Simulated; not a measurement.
**Run report: Ge, geometry relaxation (part 3 of 3)**

Ge (slab, 9 atoms in the cell); DFT PBEsol, scalar-relativistic, plane waves, PAW, no spin polarisation; cutoff 420 eV, 7×5×1 k-mesh, Gaussian smearing of 0.1 eV. The structure derives from an entry of the Crystallography Open Database. The input holds or restrains some coordinates. It belongs to a series of runs on one base structure; here: Ge put at a hollow Ge-Ge-Ge site.

Geometry of the input (Å; fractional positions):
```
4.0134  0.0000  0.0000
0.0000  5.6758  0.0000
0.0000  0.0000  25.0201
Ge 0.5000  0.0000  0.3397
Ge 0.0000  0.2500  0.3397
Ge 0.0000  0.5000  0.4199
Ge 0.5000  0.7500  0.4199
Ge 0.5000  -0.0012  0.5025
Ge 0.0000  0.2512  0.5025
Ge 0.0000  0.5028  0.5819
Ge 0.5000  0.7472  0.5819
Ge 0.0000  -0.0009  0.5795
```

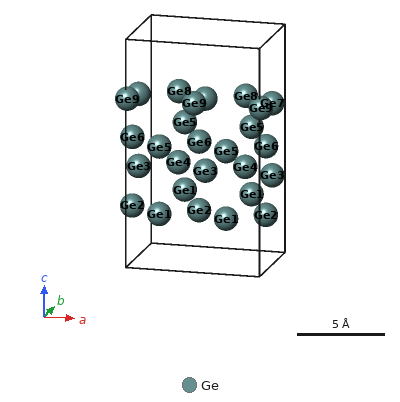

Figure 1. The geometry at step 5 of the log (spheres-only view of the 2 × 1 repeat of the cell, with the vacuum cut short, seen slightly off an axis; atoms are numbered from 1 in the order of the input).

**Output, continued**
```
  k-point 1: bands = ["-24.7521", "-24.7295", "-24.7259", "-24.7082", "-24.6848", "-24.5983", "-24.5934", "-24.5908", "-24.5590", "-24.5480", "-24.5390", "-24.5264", "-24.5163", "-24.5157", "-24.4988", "-24.4897", "-24.4833", "-24.4796", "-24.4567", "-24.4556", "-24.4299", "-24.4098", "-24.4034", "-24.3931", "-24.3826", "-24.3795", "-24.3663", "-24.3526", "-24.3444", "-24.3394", "-24.3284", "-24.3165", "-24.3012", "-24.2986", "-24.2571", "-24.2354", "-24.1777", "-24.1529", "-24.1356", "-24.1211", "-24.0789", "-24.0289", "-24.0279", "-24.0159", "-23.9484", "-12.1299", "-11.2314", "-9.9430", "-9.6269", "-8.4298", "-7.0295", "-6.0463", "-5.1393", "-3.5894", "-3.1772", "-2.5078", "-2.4559", "-1.7541", "-1.2120", "-0.7566", "-0.4444", "-0.2960", "-0.0039", "0.4846", "0.8009", "1.4710", "1.5814", "1.7223", "2.1710", "2.6677", "3.2511", "3.7528", "3.8872", "4.0073", "4.4564", "4.8016"]
  k-point 2: bands = ["-24.7495", "-24.7305", "-24.7262", "-24.7127", "-24.6797", "-24.5977", "-24.5914", "-24.5830", "-24.5510", "-24.5508", "-24.5386", "-24.5321", "-24.5199", "-24.5143", "-24.5054", "-24.4896", "-24.4847", "-24.4778", "-24.4643", "-24.4605", "-24.4159", "-24.4085", "-24.3991", "-24.3972", "-24.3785", "-24.3734", "-24.3630", "-24.3566", "-24.3434", "-24.3421", "-24.3376", "-24.3124", "-24.3045", "-24.3040", "-24.2614", "-24.2335", "-24.1788", "-24.1533", "-24.1326", "-24.1156", "-24.0828", "-24.0301", "-24.0289", "-24.0150", "-23.9489", "-11.7283", "-10.9374", "-10.5501", "-10.1117", "-9.0067", "-6.3604", "-5.9514", "-4.6256", "-3.7068", "-2.6949", "-2.1206", "-1.7584", "-1.4693", "-1.4660", "-1.0618", "-0.8837", "-0.7958", "-0.1383", "0.1567", "0.8528", "0.9247", "1.4708", "1.9217", "2.1641", "2.6707", "2.9080", "3.7727", "4.2573", "4.5417", "4.5789", "4.7757"]
  k-point 11: bands = ["-24.7543", "-24.7280", "-24.7185", "-24.6910", "-24.6697", "-24.6081", "-24.5938", "-24.5916", "-24.5699", "-24.5439", "-24.5289", "-24.5244", "-24.5156", "-24.5050", "-24.4979", "-24.4769", "-24.4694", "-24.4645", "-24.4516", "-24.4453", "-24.4229", "-24.4174", "-24.4147", "-24.3940", "-24.3888", "-24.3804", "-24.3733", "-24.3710", "-24.3610", "-24.3546", "-24.3396", "-24.3234", "-24.3124", "-24.2799", "-24.2632", "-24.2149", "-24.1974", "-24.1394", "-24.1327", "-24.1137", "-24.0890", "-24.0501", "-24.0395", "-23.9798", "-23.9550", "-10.4153", "-9.9300", "-9.4486", "-9.0401", "-8.3372", "-7.7003", "-7.2351", "-7.0558", "-6.6791", "-3.9756", "-3.2602", "-2.9625", "-2.5706", "-2.2282", "-1.7260", "-1.5492", "-0.7178", "-0.2595", "-0.0678", "0.9046", "1.9784", "2.2024", "2.6987", "2.9427", "3.4273", "3.8011", "3.9051", "4.5599", "4.6514", "5.1565", "5.2784"]
--- Relaxed structure (8 steps of the walk, 8 accepted, 0 SCFs on fresh bases) ---
  F+E_penalty+E_count = -38277.64384962 eV   max|allowed force component| = 2.609e-2 eV/Å
  atoms:
    - { symbol: Ge, position: [0.5, 0.0, 0.3397274826000001] }
    - { symbol: Ge, position: [0.0, 0.24999999999999997, 0.3397274826000001] }
    - { symbol: Ge, position: [0.0, 0.49999999999999994, 0.4199305348] }
    - { symbol: Ge, position: [0.5, 0.75, 0.4199305348] }
    - { symbol: Ge, position: [0.5, -0.00012612107488012595, 0.5010172975715795] }
    - { symbol: Ge, position: [0.0, 0.25558983342648567, 0.5038158174333568] }
    - { symbol: Ge, position: [0.0, 0.5046127653351226, 0.5912812056833444] }
    - { symbol: Ge, position: [0.5, 0.7878053432071093, 0.5905812523446003] }
    - { symbol: Ge, position: [0.0, 0.07052697874575857, 0.6083062625581961] }
```

**Trajectory as extended XYZ (Å, eV, eV/Å), 8 frames, from step=1 to step=8**
```
9
Lattice="4.0134 0.0000 0.0000 0.0000 5.6758 0.0000 0.0000 0.0000 25.0201" Properties=species:S:1:pos:R:3:forces:R:3 step=1 energy=-38276.66222
Ge    2.0067    0.0000    8.5000    0.0000   0.1542  -0.0802
Ge    0.0000    1.4189    8.5000    0.0000  -0.1713   0.0054
Ge    0.0000    2.8379   10.5067    0.0000  -0.0794  -0.2300
Ge    2.0067    4.2568   10.5067    0.0000   0.1375   0.0929
Ge    2.0067   -0.0067   12.5716    0.0000  -0.1062  -1.6432
Ge    0.0000    1.4256   12.5716    0.0000   1.1115  -1.5701
Ge    0.0000    2.8537   14.5596    0.0000  -1.0903   0.6024
Ge    2.0067    4.2410   14.5596    0.0000  -0.5844   0.6958
Ge    0.0000   -0.0053   14.4996    0.0000   0.6282   2.1268
9
Lattice="4.0134 0.0000 0.0000 0.0000 5.6758 0.0000 0.0000 0.0000 25.0201" Properties=species:S:1:pos:R:3:forces:R:3 step=2 energy=-38277.28730
Ge    2.0067    0.0000    8.5000    0.0000   0.1860  -0.0482
Ge    0.0000    1.4189    8.5000    0.0000  -0.1665  -0.0275
Ge    0.0000    2.8379   10.5067    0.0000   0.0087  -0.3479
Ge    2.0067    4.2568   10.5067    0.0000  -0.0480  -0.1867
Ge    2.0067   -0.0193   12.5018    0.0000   0.1014  -0.3855
Ge    0.0000    1.4603   12.5399    0.0000   0.2236  -0.7346
Ge    0.0000    2.7624   14.6544    0.0000  -0.6857   0.4493
Ge    2.0067    4.2245   14.6193    0.0000  -0.0471   0.0816
Ge    0.0000    0.0815   14.6718    0.0000   0.4281   1.2007
9
Lattice="4.0134 0.0000 0.0000 0.0000 5.6758 0.0000 0.0000 0.0000 25.0201" Properties=species:S:1:pos:R:3:forces:R:3 step=3 energy=-38277.52858
Ge    2.0067    0.0000    8.5000    0.0000   0.1740   0.0244
Ge    0.0000    1.4189    8.5000    0.0000  -0.1366  -0.0530
Ge    0.0000    2.8379   10.5067    0.0000   0.0870  -0.3962
Ge    2.0067    4.2568   10.5067    0.0000  -0.0729  -0.2596
Ge    2.0067   -0.0079   12.4818    0.0000  -0.0003  -0.0157
Ge    0.0000    1.4558   12.5106    0.0000  -0.1194  -0.0254
Ge    0.0000    2.6769   14.7316    0.0000   0.0437   0.1709
Ge    2.0067    4.2250   14.6268    0.0000   0.1095   0.0038
Ge    0.0000    0.1523   14.8533    0.0000  -0.0843   0.5531
9
Lattice="4.0134 0.0000 0.0000 0.0000 5.6758 0.0000 0.0000 0.0000 25.0201" Properties=species:S:1:pos:R:3:forces:R:3 step=4 energy=-38277.61059
Ge    2.0067    0.0000    8.5000    0.0000   0.1590   0.0311
Ge    0.0000    1.4189    8.5000    0.0000  -0.1089   0.0124
Ge    0.0000    2.8379   10.5067    0.0000  -0.0692  -0.2145
Ge    2.0067    4.2568   10.5067    0.0000  -0.0383  -0.2135
Ge    2.0067   -0.0192   12.4995    0.0000   0.0381   0.0964
Ge    0.0000    1.4401   12.5521    0.0000  -0.1000   0.0974
Ge    0.0000    2.7057   14.7903    0.0000  -0.0473   0.0394
Ge    2.0067    4.2770   14.6766    0.0000   0.0952  -0.0141
Ge    0.0000    0.1890   15.0446    0.0000   0.0713   0.1656
9
Lattice="4.0134 0.0000 0.0000 0.0000 5.6758 0.0000 0.0000 0.0000 25.0201" Properties=species:S:1:pos:R:3:forces:R:3 step=5 energy=-38277.63690
Ge    2.0067    0.0000    8.5000    0.0000   0.1577   0.0464
Ge    0.0000    1.4189    8.5000    0.0000  -0.1028   0.0451
Ge    0.0000    2.8379   10.5067    0.0000  -0.1270  -0.0677
Ge    2.0067    4.2568   10.5067    0.0000   0.1438   0.0216
Ge    2.0067    0.0129   12.5436    0.0000  -0.1041  -0.1334
Ge    0.0000    1.4622   12.6087    0.0000   0.0060   0.0989
Ge    0.0000    2.8157   14.8385    0.0000  -0.1066  -0.0565
Ge    2.0067    4.4002   14.7374    0.0000   0.0350   0.0428
Ge    0.0000    0.3165   15.1987    0.0000   0.0980   0.0026
9
Lattice="4.0134 0.0000 0.0000 0.0000 5.6758 0.0000 0.0000 0.0000 25.0201" Properties=species:S:1:pos:R:3:forces:R:3 step=6 energy=-38277.64246
Ge    2.0067    0.0000    8.5000    0.0000   0.1573   0.0303
Ge    0.0000    1.4189    8.5000    0.0000  -0.0930   0.0692
Ge    0.0000    2.8379   10.5067    0.0000  -0.1671  -0.0373
Ge    2.0067    4.2568   10.5067    0.0000   0.0833  -0.0641
Ge    2.0067    0.0019   12.5252    0.0000   0.0457   0.0765
Ge    0.0000    1.4622   12.6213    0.0000  -0.0633  -0.0563
Ge    0.0000    2.8615   14.7968    0.0000  -0.0467   0.0284
Ge    2.0067    4.4644   14.7687    0.0000   0.0285  -0.0220
Ge    0.0000    0.3846   15.2296    0.0000   0.0554  -0.0244
9
Lattice="4.0134 0.0000 0.0000 0.0000 5.6758 0.0000 0.0000 0.0000 25.0201" Properties=species:S:1:pos:R:3:forces:R:3 step=7 energy=-38277.64385
Ge    2.0067    0.0000    8.5000    0.0000   0.1568   0.0402
Ge    0.0000    1.4189    8.5000    0.0000  -0.1000   0.0585
Ge    0.0000    2.8379   10.5067    0.0000  -0.1487  -0.0546
Ge    2.0067    4.2568   10.5067    0.0000   0.0954  -0.0346
Ge    2.0067   -0.0007   12.5355    0.0000  -0.0096  -0.0136
Ge    0.0000    1.4507   12.6055    0.0000   0.0013   0.0261
Ge    0.0000    2.8641   14.7939    0.0000  -0.0007  -0.0245
Ge    2.0067    4.4714   14.7764    0.0000   0.0087   0.0035
Ge    0.0000    0.4003   15.2199    0.0000  -0.0030  -0.0011
9
Lattice="4.0134 0.0000 0.0000 0.0000 5.6758 0.0000 0.0000 0.0000 25.0201" Properties=species:S:1:pos:R:3:forces:R:3 step=8 energy=-38277.64385
Ge    2.0067    0.0000    8.5000    0.0000   0.1567   0.0401
Ge    0.0000    1.4189    8.5000    0.0000  -0.1001   0.0587
Ge    0.0000    2.8379   10.5067    0.0000  -0.1486  -0.0547
Ge    2.0067    4.2568   10.5067    0.0000   0.0954  -0.0346
Ge    2.0067   -0.0007   12.5355    0.0000  -0.0096  -0.0135
Ge    0.0000    1.4507   12.6055    0.0000   0.0013   0.0261
Ge    0.0000    2.8641   14.7939    0.0000  -0.0008  -0.0245
Ge    2.0067    4.4714   14.7764    0.0000   0.0087   0.0036
Ge    0.0000    0.4003   15.2199    0.0000  -0.0030  -0.0011
```

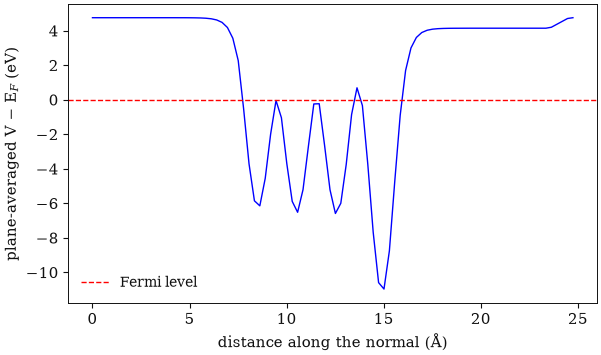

Figure 2. Plane average of the electrostatic potential energy of an electron across the cell, from the Fermi level. The vacuum level lies 4.14 eV above the Fermi level on the upper side and 4.75 eV on the lower.

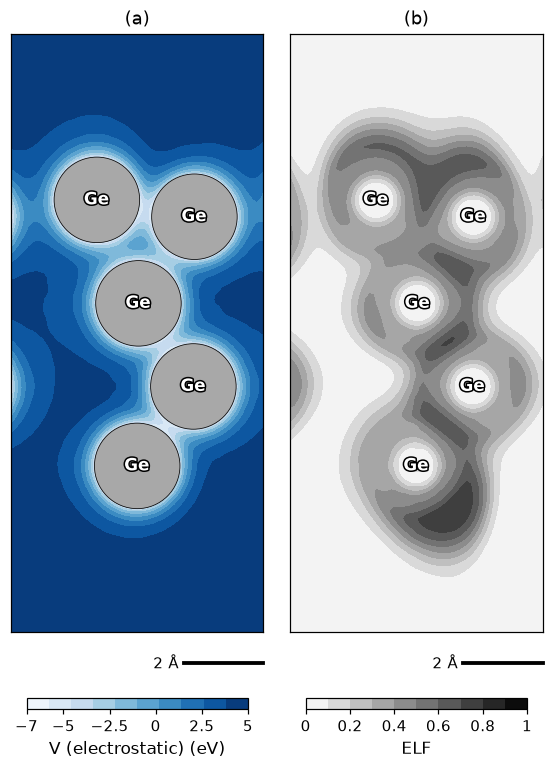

Figure 3. (a) electrostatic potential energy of an electron; (b) ELF on the (100) plane of the calculation cell, a cut from vacuum to vacuum. Grey discs, where drawn, cover atomic cores. The section cuts through Ge sites. Ge–Ge (2.46 Å): the ELF peaks at about 0.70 between the atoms. Ge–Ge (2.50 Å): the ELF peaks at about 0.60 between the atoms. Ge–Ge (2.52 Å): the ELF peaks at about 0.70 between the atoms. Ge–Ge (2.61 Å): the ELF peaks at about 0.65 between the atoms. In a PAW calculation such maps are meaningful between the atoms, not at the nuclei.

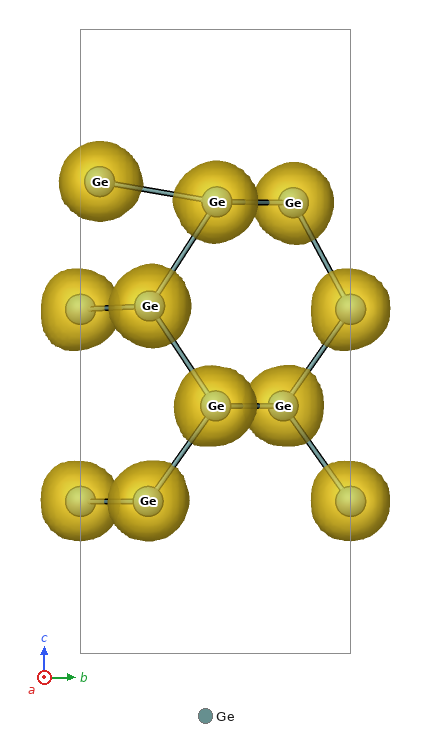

Figure 4. Isosurface of the valence electron density at 0.6 e/Å³ (yellow), seen along the a axis. Sticks mark near contacts. At this value the density breaks into separate islands; it holds about 75 % of the electrons treated as valence (semicore included). It is pinched off along the Ge–Ge (2.46 Å), Ge–Ge (2.50 Å), Ge–Ge (2.54 Å) and Ge–Ge (2.61 Å) contacts. On the grid the lowest density along these lines, outside the cores, is 0.47 e/Å³ (Ge–Ge, 2.46 Å), 0.42 e/Å³ (Ge–Ge, 2.50 Å), 0.42 e/Å³ (Ge–Ge, 2.54 Å) and 0.37 e/Å³ (Ge–Ge, 2.61 Å).

Run time: the PBEsol relaxation behind this (9 atoms in its input) took 3.5 min of wall time on 2 threads of Arm Neoverse V2, with a peak memory of 1 GiB. Command: `dft run input.yaml --threads 2 --pin off --max-ram 5120MiB --backend cpu --events-out ev --progress --plain --runs-dir out`. The host was shared, so the time is rough. The program was a development build.
